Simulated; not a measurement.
Consider BeGa₁₇N₁₈ (cell charge −1, with a compensating background) (cell with a defect).

Input

```
crystal:
  lattice:
    - [4.8275356946, 2.7871790329, 5.2431089265]
    - [-4.8275356947, 2.7871790328, 5.2431089265]
    - [1.0e-10, -5.5743580657, 5.2431089265]
  atoms:
    - { symbol: Be, position: [0.3900393592, 0.3900393592, 0.7233726925] }
    - { symbol: Ga, position: [0.3879965621, 0.7176867332, 0.3927099476] }
    - { symbol: Ga, position: [0.7176867332, 0.0593766143, 0.7213298954] }
    - { symbol: Ga, position: [0.3879965621, 0.0593766143, 0.0510200665] }
    - { symbol: Ga, position: [0.7176867332, 0.3879965621, 0.3927099476] }
    - { symbol: Ga, position: [0.0593766143, 0.7176867332, 0.7213298954] }
    - { symbol: Ga, position: [0.7216956025, 0.7216956025, 0.0550289358] }
    - { symbol: Ga, position: [0.0554245133, 0.0554245133, 0.3887578466] }
    - { symbol: Ga, position: [0.0593766143, 0.3879965621, 0.0510200665] }
    - { symbol: Ga, position: [0.443714364, 0.7707464394, 0.7770476973] }
    - { symbol: Ga, position: [0.4445037541, 0.1155545, 0.4488878333] }
    - { symbol: Ga, position: [0.7707464394, 0.443714364, 0.7770476973] }
    - { symbol: Ga, position: [0.443714364, 0.443714364, 0.1040797727] }
    - { symbol: Ga, position: [0.7774855329, 0.7774855329, 0.4447662209] }
    - { symbol: Ga, position: [0.1155545, 0.1155545, 0.7778370875] }
    - { symbol: Ga, position: [0.7774855329, 0.1114328876, 0.1108188663] }
    - { symbol: Ga, position: [0.1155545, 0.4445037541, 0.4488878333] }
    - { symbol: Ga, position: [0.1114328876, 0.7774855329, 0.1108188663] }
    - { symbol: "N", position: [0.5059004577, 0.5059004577, 0.839233791] }
    - { symbol: "N", position: [0.5140424385, 0.8487764106, 0.5137419968] }
    - { symbol: "N", position: [0.8487764106, 0.1804086635, 0.8473757718] }
    - { symbol: "N", position: [0.5140424385, 0.1804086635, 0.1821097439] }
    - { symbol: "N", position: [0.8487764106, 0.5140424385, 0.5137419968] }
    - { symbol: "N", position: [0.1804086635, 0.8487764106, 0.8473757718] }
    - { symbol: "N", position: [0.8473911112, 0.8473911112, 0.1807244446] }
    - { symbol: "N", position: [0.1800795917, 0.1800795917, 0.513412925] }
    - { symbol: "N", position: [0.1804086635, 0.5140424385, 0.1821097439] }
    - { symbol: "N", position: [0.2459659914, 0.5591798267, 0.5792993247] }
    - { symbol: "N", position: [0.2371598176, 0.9028730019, 0.2362063352] }
    - { symbol: "N", position: [0.5591798267, 0.2459659914, 0.5792993247] }
    - { symbol: "N", position: [0.2459659914, 0.2459659914, 0.89251316] }
    - { symbol: "N", position: [0.5687574927, 0.5687574927, 0.2345033625] }
    - { symbol: "N", position: [0.9028730019, 0.9028730019, 0.570493151] }
    - { symbol: "N", position: [0.5687574927, 0.9011700292, 0.902090826] }
    - { symbol: "N", position: [0.9028730019, 0.2371598176, 0.2362063352] }
    - { symbol: "N", position: [0.9011700292, 0.5687574927, 0.902090826] }
  host:
    lattice:
      - [3.2183571298, 0.0, 0.0]
      - [-1.6091785649, 2.7871790328, 0.0]
      - [0.0, 0.0, 5.2431089265]
    atoms:
      - { symbol: Ga, position: [0.6666666667, 0.3333333333, 0.4991348436] }
      - { symbol: Ga, position: [0.3333333333, 0.6666666667, 0.9991348436] }
      - { symbol: "N", position: [0.6666666667, 0.3333333333, 0.8758651564] }
      - { symbol: "N", position: [0.3333333333, 0.6666666667, 0.3758651564] }
total_charge: -1
basis:
  ecutwfc: 420
  xc_grid: 2
kpoints:
  mp_grid: { grid: [2, 2, 2], shift: [0.5, 0.5, 0.5] }
hamiltonian:
  xc: pbe
scf:
  occupations: { method: gaussian, width: 0.02 }
output:
  forces: true
  stress: false
  eigenvalues: true
  charged_corrections:
    defect_position: [0.3886005, 0.3886005, 0.72193384]
    epsilon: [[10.491, 0.0, 0.0], [0.0, 10.491, 0.0], [0.0, 0.0, 11.6882]]
  write_density: true
  write_potential: true
  elf: true
  volumetric_format: npy
relax:
  adjacent_minimum: "off"
  f_tol: 0.03
  max_steps: 40
```

Command:

```sh
dft run input.yaml --threads 8 --pin off --max-ram 16384MiB --backend cpu --events-out ev --progress --plain --runs-dir out
```

The fields are those of the run's last geometry, not of the input's.

All numbers below come from DFT PBE, scalar-relativistic, plane waves, PAW.

What will maps of the valence pseudo-density and electron localisation function show?

Answer. Be–N (1.84 Å): ρ at the midpoint is about 0.67 e/Å³; the ELF peaks at about 0.95 between the atoms; a shared but strongly polarised pair.
Ga–N (1.98 Å): ρ at the midpoint is about 0.71 e/Å³; the ELF peaks at about 0.85 in the valence shell of N, 0.7 Å from its nucleus, and is about 0.50 at the midpoint.

Does the calculation make it a metal, or give it a gap?

Answer. It is gapped, with a Kohn–Sham gap of 3.0 eV at the computed k-points, an upper bound to the gap of this method.

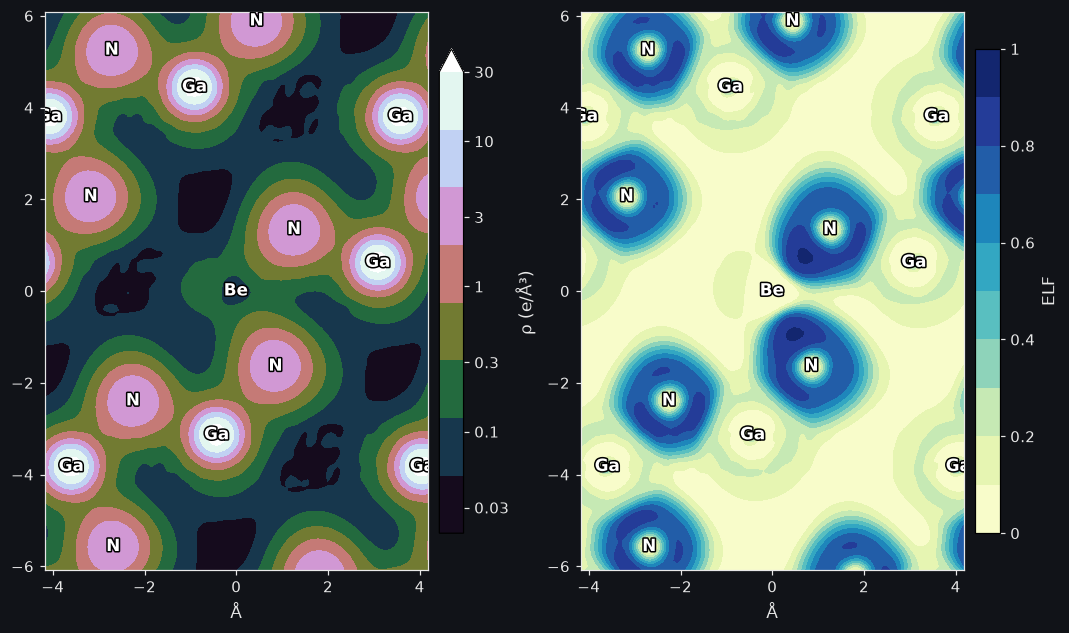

Computed valence pseudo-density and electron localisation function on the (101̄) plane of the calculation cell, in this order. 

The density is the valence pseudo-density of a PAW calculation; it isn't the true density close to the nuclei.

Timing: the PBE relaxation behind this (36 atoms in its input) took 18 s of wall time on 8 threads of Arm Neoverse V1, with a peak memory of 1.2 GiB. The machine was shared, and the program was a development build.
